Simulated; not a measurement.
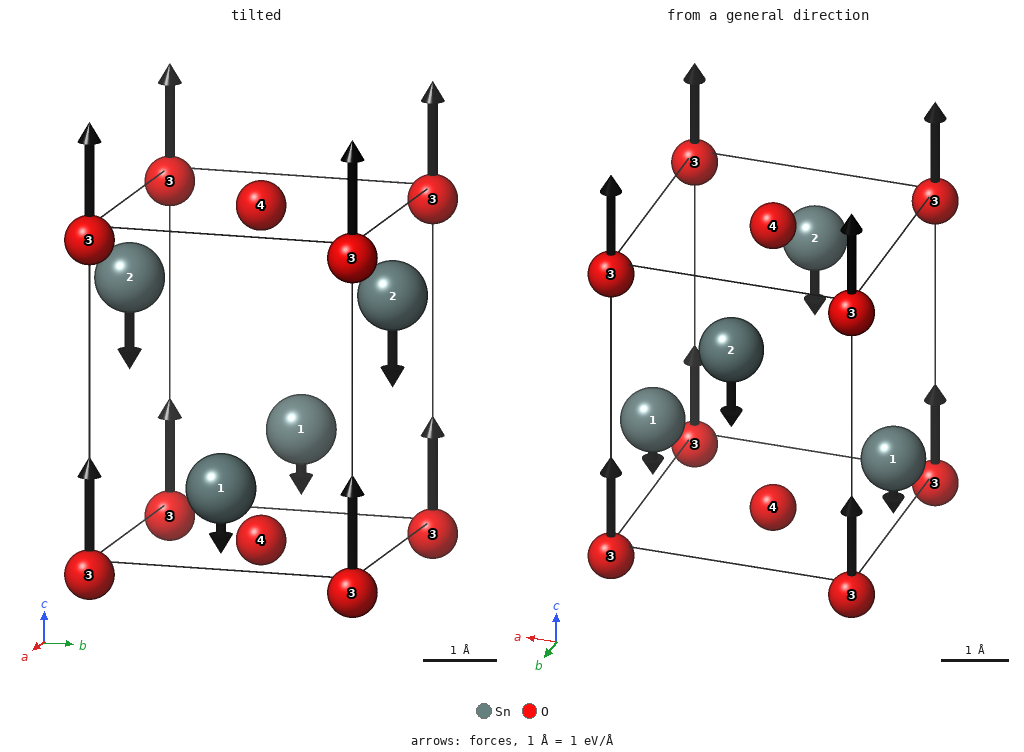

Shown here is a spheres-only view of the crystal, taken slightly off an axis and from a general direction. The edges of the simulation cell are marked. The arrows are the computed forces on the atoms.

System: SnO. Theory: DFT PBEsol, scalar-relativistic, plane waves, PAW. Numerical settings: a cutoff energy of 420 eV, Brillouin-zone sampling on a 12×12×10 mesh, Gaussian smearing of 0.15 eV, no spin polarisation.

Is the structure at a minimum of the energy?

Answer. No. The atoms still feel forces of up to about 1.3 eV/Å, far above a usual threshold of 0.01 to 0.03 eV/Å.

Which atom is furthest from force balance?

Answer. O3, about 1.3 eV/Å.

The cell started as a structure as deposited in the Crystallography Open Database. The cell was then strained or its atoms displaced on purpose. It was the input of a calculation with the program.

Timing: the PBEsol single point behind this (4 atoms in its input) needed 14 s of wall time on 2 threads of Intel Xeon 6975P-C (Granite Rapids), with a peak memory of 0.7 GiB. The host was shared, so the time is rough. The program was a development build.
